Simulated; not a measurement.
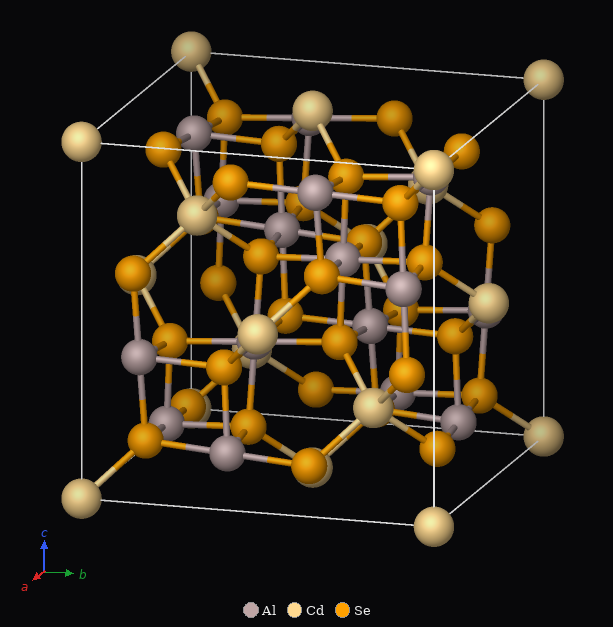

Structure drawing (ball-and-stick), viewed slightly off an axis. The lines enclose the conventional unit cell; boundary atoms appear with their images.

Unit-cell dimensions: a = 10.84 Å, b = 10.84 Å, c = 10.84 Å, α = 90.00°, β = 90.00°, γ = 90.00°.

The composition is Al$_{2}$CdSe$_{4}$.

> Give the crystal system and centring.

Face-centred cubic.

> Identify the space group.

Fd-3m (No. 227), with Al on 16d, Cd on 8a and Se on 32e.

> Which prototype does it follow?

Spinel.

> What is the coordination of Se?

Three Al and one Cd in a distorted tetrahedral arrangement (about 2.6 Å to Al, 2.6 Å to Cd).

> What are the neighbours of Cd?

Four Se in a tetrahedral arrangement at about 2.6 Å.

Origin of the cell: a structure listed in the Materials Project. Earlier steps of the study may have refined or changed the cell and positions. The program was used for an electronic-structure calculation on it.

Cost: the run behind this (14 atoms in its input) took 28 s (wall time) on one thread of Intel Xeon Platinum 8488C (Sapphire Rapids), with a peak memory of 0.79 GiB. The host was shared with other jobs. The program was a development build.
